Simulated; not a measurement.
**Geometry relaxation of CrAgO$_{2}$ (part 2 of 2)**

The same run, continued: CrAgO$_{2}$ (4 atoms in the cell); DFT PBE, scalar-relativistic, plane waves, PAW, spin-polarised; cutoff 420 eV, 15×15×15 k-mesh, Gaussian smearing of 0.02 eV, collinear spins. The structure derives from an entry of the Crystallography Open Database.

Geometry of the input (Å; fractional positions):
```
1.5629  0.9023  6.3886
-1.5629  0.9023  6.3886
0.0000  -1.8047  6.3886
Cr 0.5000  0.5000  0.5000
Ag 0.0000  0.0000  0.0000
O  0.1147  0.1147  0.1147
O  0.8853  0.8853  0.8853
```

What the program printed, continued
```
relax step   4: F+E_penalty+E_count = -12103.36925657 eV  Δ(F+E_penalty+E_count) = -3.498e-5 eV  max|allowed force component| = 3.917e-4 eV/Å  Δτ_max = 0.0008 Å  P = -10.908 GPa  Ω = 54.058 Å³  fix = [volume]  reactions: volume -10.908 GPa  (7 SCF iters, dr2 threshold 3.53e-8 eV, accepted)
Initial wavefunctions: pseudopotential atomic-orbital guess (no wavefunctions were taken with the density)
iter 1 solved again at ethr=5.94e-8 eV; its pass at ethr=3.10e-3 eV (dr2=2.67e-5 eV) is discarded
SCF iter   1: F=—  HF=-12103.369287 eV  |F-HF|=—  |Δ(HF+E_count)|=         —  Δρ=1.10e-5 (↑1.10e-5 ↓1.09e-5)  dr2=3.05e-8  dr2_m=1.06e-9  M=3.000 μB ∫|m|=3.145 μB  β_m=0.65  ethr=5.94e-8  ⟨swp⟩=3.0  Hψ=124373  notcnv=0
preconditioner: auto → none  [insulator: Δε(μ)=0.312 eV  Ē_g=9.762 eV  σ=0.020 eV  W_gap=1.00  n_scr=16 (ndim 8)  ℏωp=27.2 eV  f_vac=0.033  D(μ)=0.00/eV (n_scr^D=0)  ε∞_Penn≈8.8]
SCF iter   2: F=—  HF=-12103.369288 eV  |F-HF|=—  |Δ(HF+E_count)|=   1.54e-6  Δρ=3.76e-6 (↑3.76e-6 ↓3.69e-6)  dr2=3.39e-9  dr2_m=1.79e-10  M=3.000 μB ∫|m|=3.145 μB  β_m=0.62  ethr=6.79e-11  ⟨swp⟩=2.0  Hψ=29925  notcnv=0
SCF iter   3: F=—  HF=-12103.369288 eV  |F-HF|=—  |Δ(HF+E_count)|=   1.80e-8  Δρ=1.00e-6 (↑1.00e-6 ↓9.07e-7)  dr2=2.01e-9  dr2_m=6.69e-12  M=3.000 μB ∫|m|=3.145 μB  β_m=0.50  ethr=7.54e-12  ⟨swp⟩=2.0  Hψ=29928  notcnv=0
SCF iter   4: F=—  HF=-12103.369288 eV  |F-HF|=—  |Δ(HF+E_count)|=  1.96e-10  Δρ=3.97e-7 (↑3.81e-7 ↓3.97e-7)  dr2=1.59e-10  dr2_m=8.90e-12  M=3.000 μB ∫|m|=3.145 μB  β_m=0.56  ethr=4.47e-12  ⟨swp⟩=2.0  Hψ=26784  notcnv=0
SCF iter   5: F=—  HF=-12103.369288 eV  |F-HF|=—  |Δ(HF+E_count)|=  2.98e-10  Δρ=1.31e-7 (↑1.07e-7 ↓1.31e-7)  dr2=2.24e-11  dr2_m=1.30e-12  M=3.000 μB ∫|m|=3.145 μB  β_m=0.59  ethr=1.00e-12  ⟨swp⟩=1.7  Hψ=23109  notcnv=0
SCF iter   6: F=-12103.369288 eV  HF=-12103.369288 eV  |F-HF|=2.91e-11  |Δ(HF+E_count)|=  9.09e-11  Δρ=1.11e-7 (↑9.27e-8 ↓1.11e-7)  dr2=3.14e-11  dr2_m=2.50e-13  M=3.000 μB ∫|m|=3.145 μB  ethr=1.00e-12  ⟨swp⟩=4.0  Hψ=79381  notcnv=0
SCF 5 converged in 6 iterations: F = -12103.369288 eV  dr2 = 3.14e-11
relax step   5: F+E_penalty+E_count = -12103.36928815 eV  Δ(F+E_penalty+E_count) = -3.158e-5 eV  max|allowed force component| = 4.172e-4 eV/Å  Δτ_max = 0.0000 Å  P = -10.906 GPa  Ω = 54.058 Å³  fix = [volume]  reactions: volume -10.906 GPa  stress off target by 3.25e-2 GPa on what of the cell is left free  SCF on the basis re-selected at this cell (its energy is not comparable with the rows above)  (6 SCF iters)
```

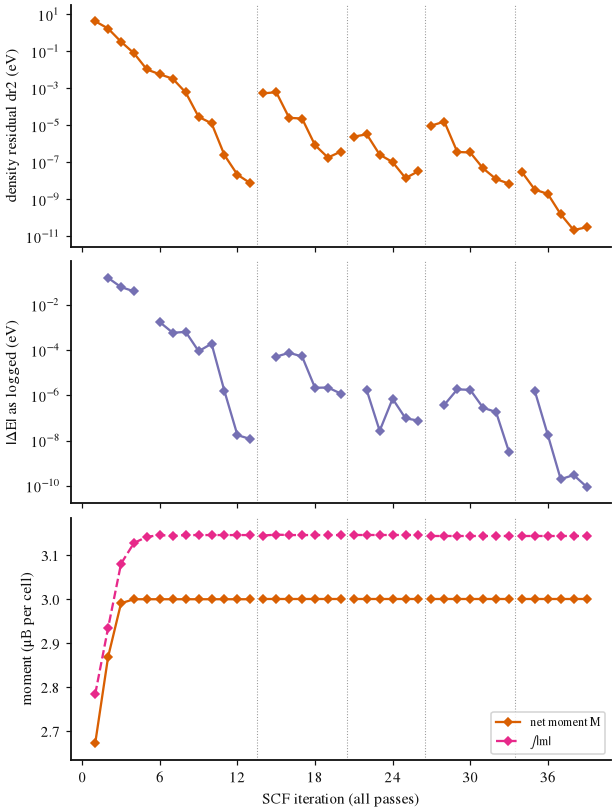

Convergence of the self-consistent field: density residual dr2, size of the energy change and magnetic moment against the SCF iteration. The dotted lines part the SCF passes of the relaxation: geometry steps, rejected trials and re-solves on a re-selected basis. The 5 passes take 6 to 13 iterations each, 39 in all. The net moment goes from 2.7 to 3.0 μB per cell.

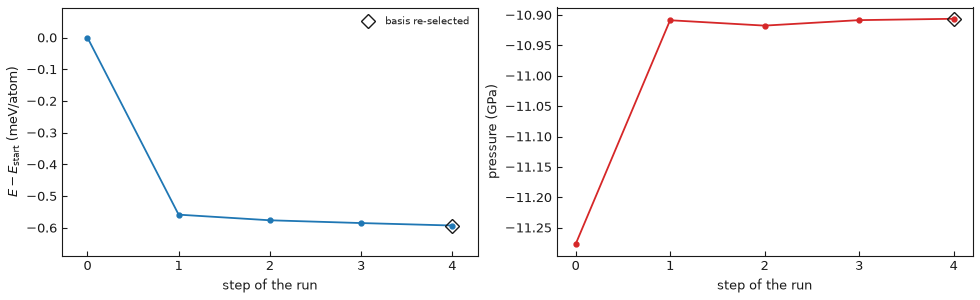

Progress of the relaxation, step by step (the first geometry is step 0 here and step 1 in the log). Over 3 geometry steps the energy falls by 0.6 meV per atom. The largest force component goes from 0.17 to 0.00042 eV/Å. The pressure goes from −11.28 to −10.91 GPa. The largest moves relative to the cell, 0.011 Å, are those of O3 and O4. Ag and Cr stay in place. Among the contacts that change: Cr1–O3 2.061 → 2.056 Å, Ag2–O3 2.199 → 2.204 Å. The space group stays R-3m (No. 166). A last SCF at the same geometry on a re-selected plane-wave basis shifts the energy by next to nothing (0.0 meV per atom). (Atoms are counted from 1 in the order of the input.)

```
basis re-selected at this cell: Δ(F+E_penalty+E_count) = -3.158e-5 eV, ΔP = +0.002 GPa vs the last step (what re-selecting the basis moved, of the pressure what is left beyond the Pulay correction that the steps carried, after the strain that the cell walked since its last selection, with what the two solves' SCF thresholds leave and, on support functions, any second-order correction that the steps lacked; it is no measure of the basis error at this ecutwfc). This SCF's stress stands 3.25e-2 GPa from its target on what of the cell is left free (relax.cell.stress_tol is 1.00e-1 GPa) and its largest allowed force component is 4.17e-4 eV/Å (relax.f_tol is 1.00e-2 eV/Å): within both
SCF converged after 6 iterations
Magnetization: 3.0000 μB (24.0000 up, 21.0000 down)
Absolute magnetization: 3.1471 μB (∫|ρ↑−ρ↓|, with the PAW one-centre terms)
Spin contamination: 0.0269 ħ² per cell (⟨S²⟩ above its minimum at these occupations)
Per-site moments (μB) at R_I (Å): [(2.480253728385368, 0.8482733820265572), (0.015059934474873382, 0.9089578947658943), (-0.02110656038728242, 0.848273382026558), (-0.02110656038728232, 0.8482733820265572)]
Free energy (F): -12103.369288 eV
Harris-Foulkes:  -12103.369288 eV  (|F-HF|=2.91e-11)
Internal energy: -12103.369288 eV  (E = F + TS)
E sigma→0 (E₀):  -12103.369288 eV
Fermi energy:    10.831605 eV
--- Per-component energies (eV) ---
  E_band       = -592.772989
  E_kinetic    = 1210.384880
  E_local      = -4966.217675  (includes V_loc(G=0)·N_el)
  E_nonlocal   = 257.895532
  E_hartree    = 2111.273294
  E_xc         = -467.596386
  E_vxc        = -595.150691  (∫ρ·V_xc dr)
  E_paw        = -5413.910495  (= ΣΔE_a)
  E_vpaw       = -722.237104  (= ΣTr[D̂ρ^β])
  E_aug_tail   = 0.005306  (compensation charges beyond the density's cutoff)
  E_ewald      = -4835.203744
  E_smearing   = -0.000000  (= −TS)
  E_closure    = -0.000000  (closes the sum)
  Σ components = -12103.369288   (vs F -12103.369288, Δ=0.00e0)
--- Forces (eV/Å), atoms counted from 1 ---
  atom   1  Cr     0.00000000     0.00000000     0.00000000
  atom   2  Ag     0.00000000     0.00000000    -0.00000000
  atom   3  O      0.00000000    -0.00000000     0.00041718
  atom   4  O     -0.00000000     0.00000000    -0.00041718
  max |Σ_I F_I| component: 4.63e-18 eV/Å
--- Stress (GPa, compression-positive) ---
      -10.889995       0.000000       0.000000
        0.000000     -10.889995       0.000000
        0.000000       0.000000     -10.938757
  P = ⅓ Tr σ = -10.9062 GPa (-109.062 kbar)
--- Band table (eV; the first three rows and the last of 688) ---
  k-point 0 ↑: bands = ["-80.7753", "-62.1779", "-44.2692", "-44.2429", "-44.2429", "-33.5022", "-33.4641", "-33.4641", "-8.4084", "-7.0294", "3.8371", "5.5908", "5.5908", "5.6537", "6.6838", "6.6838", "7.4812", "7.4812", "7.5298", "8.5049", "8.5049", "9.6573", "9.6573", "9.8639", "11.5855", "13.4959", "13.4959", "16.0377", "18.0257"]
  k-point 1 ↑: bands = ["-80.7752", "-62.1775", "-44.2690", "-44.2449", "-44.2434", "-33.5014", "-33.4686", "-33.4651", "-8.3724", "-7.0364", "3.8838", "5.5012", "5.6191", "5.7260", "6.6616", "6.7250", "7.4403", "7.4742", "7.6407", "8.2553", "8.3859", "9.7393", "9.7642", "9.8930", "11.6544", "13.3600", "13.4701", "16.2124", "18.1538"]
  k-point 2 ↑: bands = ["-80.7748", "-62.1763", "-44.2684", "-44.2506", "-44.2449", "-33.4994", "-33.4812", "-33.4680", "-8.2691", "-7.0567", "4.0154", "5.3034", "5.6993", "5.9183", "6.6151", "6.8435", "7.3112", "7.4452", "7.6792", "7.9456", "8.1436", "9.8577", "9.9725", "9.9757", "11.7984", "13.0659", "13.4045", "16.6496", "18.5196"]
  k-point 343 ↓: bands = ["-80.7664", "-59.1625", "-44.2568", "-44.2365", "-44.2351", "-30.5603", "-30.5561", "-30.4413", "-8.2748", "-7.1505", "5.2682", "5.5503", "5.7873", "6.2220", "6.4864", "6.6869", "6.7453", "6.9646", "7.0283", "8.7445", "8.8207", "12.3458", "12.8588", "12.8652", "13.5530", "14.7206", "14.7459", "15.3057", "19.5224"]
--- Relaxed structure (4 steps of the walk, 4 accepted, 1 SCFs on fresh bases) ---
  F+E_penalty+E_count = -12103.36928815 eV   max|allowed force component| = 4.172e-4 eV/Å   (the final SCF, on the basis selected at the relaxed cell)
  cell:  # Å, volume = 54.0579 Å³
    - [1.5653918568986258, 0.9037794099676693, 6.368288247367779]
    - [-1.5653918568986258, 0.9037794099676693, 6.368288247367779]
    - [-7.489239510098803e-33, -1.8075588199353398, 6.368288247367779]
  atoms:
    - { symbol: Cr, position: [0.4999999999999999, 0.4999999999999999, 0.49999999999999983] }
    - { symbol: Ag, position: [2.8284870628144682e-21, 2.8284870628143922e-21, 2.828487062814491e-21] }
    - { symbol: O, position: [0.11533891080031616, 0.11533891080031616, 0.11533891080031616] }
    - { symbol: O, position: [0.8846610891996834, 0.8846610891996834, 0.8846610891996834] }
--- Löwdin populations: 4 sites ---
  site symbol       q [e]    m [muB]
     0     Cr     12.7513     2.8960
     1     Ag     18.4925     0.0739
     2      O      6.7828    -0.0128
     3      O      6.7828    -0.0128
  spilling = 0.004234 (of n_electrons = 45.000000)
```

File populations.tsv
```
# site	symbol	l	j	q_up	q_dn
# orbitals = lowdin
# n_electrons = 45.000000
# spilling = 0.004234
0	Cr	0_3S	-	0.996701	0.996743
0	Cr	0_4S	-	0.221849	0.183684
0	Cr	1_3P	-	2.996302	2.996636
0	Cr	2_3D	-	3.608817	0.750602
1	Ag	0_4S	-	0.997383	0.997272
1	Ag	0_5S	-	0.392224	0.323889
1	Ag	1_4P	-	2.998434	2.998373
1	Ag	2_4D	-	4.895134	4.889785
2	O	0_2S	-	0.898202	0.895233
2	O	1_2P	-	2.486826	2.502570
3	O	0_2S	-	0.898202	0.895233
3	O	1_2P	-	2.486826	2.502570
```

Trajectory as extended XYZ (Å, eV, eV/Å), 5 frames, from step=1 to step=5
```
4
Lattice="1.5629 0.9023 6.3886 -1.5629 0.9023 6.3886 0.0000 -1.8047 6.3886" Properties=species:S:1:pos:R:3:forces:R:3 step=1 energy=-12103.36692 pressure_GPa=-11.28
Cr    0.0000    0.0000    9.5829    0.0000   0.0000   0.0000
Ag    0.0000    0.0000    0.0000    0.0000   0.0000   0.0000
O     0.0000    0.0000    2.1990    0.0000   0.0000   0.1719
O     0.0000    0.0000   16.9667    0.0000   0.0000  -0.1719
4
Lattice="1.5666 0.9045 6.3586 -1.5666 0.9045 6.3586 0.0000 -1.8089 6.3586" Properties=species:S:1:pos:R:3:forces:R:3 step=2 energy=-12103.36915 pressure_GPa=-10.91
Cr    0.0000    0.0000    9.5379    0.0000   0.0000   0.0000
Ag    0.0000    0.0000    0.0000    0.0000   0.0000   0.0000
O     0.0000    0.0000    2.1992    0.0000   0.0000   0.0163
O     0.0000    0.0000   16.8766    0.0000   0.0000  -0.0163
4
Lattice="1.5660 0.9041 6.3633 -1.5660 0.9041 6.3633 0.0000 -1.8083 6.3633" Properties=species:S:1:pos:R:3:forces:R:3 step=3 energy=-12103.36922 pressure_GPa=-10.92
Cr    0.0000    0.0000    9.5449    0.0000   0.0000   0.0000
Ag    0.0000    0.0000    0.0000    0.0000   0.0000   0.0000
O     0.0000    0.0000    2.2010    0.0000   0.0000   0.0133
O     0.0000    0.0000   16.8889    0.0000   0.0000  -0.0133
4
Lattice="1.5654 0.9038 6.3683 -1.5654 0.9038 6.3683 0.0000 -1.8076 6.3683" Properties=species:S:1:pos:R:3:forces:R:3 step=4 energy=-12103.36926 pressure_GPa=-10.91
Cr    0.0000    0.0000    9.5524    0.0000   0.0000   0.0000
Ag    0.0000    0.0000    0.0000    0.0000   0.0000   0.0000
O     0.0000    0.0000    2.2035    0.0000   0.0000   0.0004
O     0.0000    0.0000   16.9013    0.0000   0.0000  -0.0004
4
Lattice="1.5654 0.9038 6.3683 -1.5654 0.9038 6.3683 0.0000 -1.8076 6.3683" Properties=species:S:1:pos:R:3:forces:R:3 step=5 energy=-12103.36929 pressure_GPa=-10.91
Cr    0.0000    0.0000    9.5524    0.0000   0.0000   0.0000
Ag    0.0000    0.0000    0.0000    0.0000   0.0000   0.0000
O     0.0000    0.0000    2.2035    0.0000   0.0000   0.0004
O     0.0000    0.0000   16.9013    0.0000   0.0000  -0.0004
```

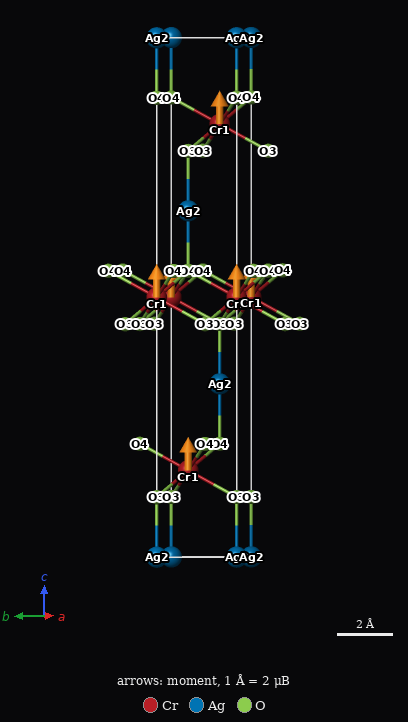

Magnetic moments of the sites as orange arrows (ball-and-stick view of the cell 3 times as large as that of the calculation, set on its symmetry axes, seen at an oblique angle; bonded neighbours outside the cell are drawn too; atoms are numbered from 1 in the order of the input); small moments hardly show. The run is collinear, so the axis drawn is arbitrary. Site moments: Cr1 (2.48 μB). They are counted near the atoms and needn't add up to the moment of the cell.

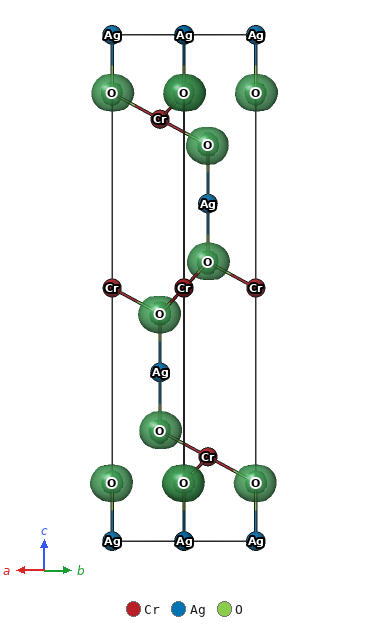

Isosurface of the electron localisation function at 0.75 (green), seen along [110]. Core shells and regions of very low density are left out. Sticks mark near contacts. The outline is the cell set on symmetry axes. Along the contacts the grid gives the following. Cr–O (2.06 Å): the ELF is about 0.20 at the midpoint. Ag–O (2.20 Å): the ELF peaks at about 0.85 in the valence shell of O, 0.6 Å from its nucleus, and drops to about 0.10 between the two atoms. The fields are those of the smooth PAW valence density.

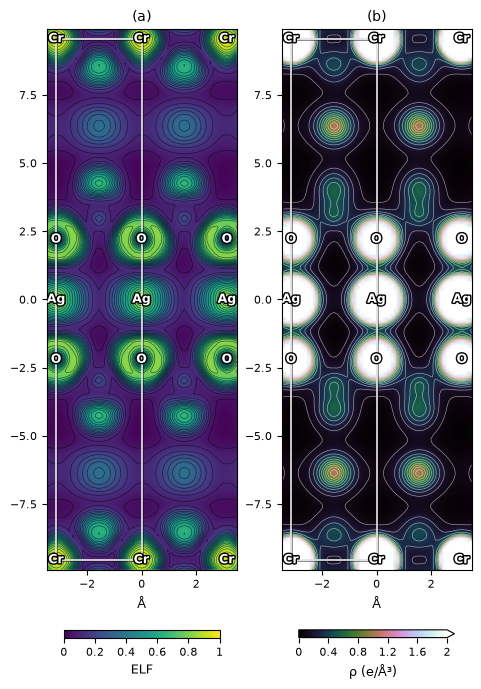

(a) ELF; (b) valence electron density on the (100) plane of the conventional cell. Atoms in the plane: Cr, Ag and O. Ag–O (2.20 Å): ρ at the midpoint is about 0.49 e/Å³; the ELF peaks at about 0.85 in the valence shell of O, 0.6 Å from its nucleus, and drops to about 0.10 between the two atoms. Away from the nuclei the density in this plane falls to 0.03 e/Å³ at its lowest. The strong features right at Cr and Ag lie inside the PAW spheres (semicore, d or f shells) and say nothing about bonding.

Run time: the PBE fixed-volume relaxation behind this (4 atoms in its input) took 3.9 min of wall time on one thread of Intel Xeon Platinum 8488C (Sapphire Rapids). The command was `dft run input.yaml --threads 1 --pin off --max-ram 2560MiB --backend cpu --events-out ev --progress --plain --runs-dir out`. The host was shared, and the program was a development build.
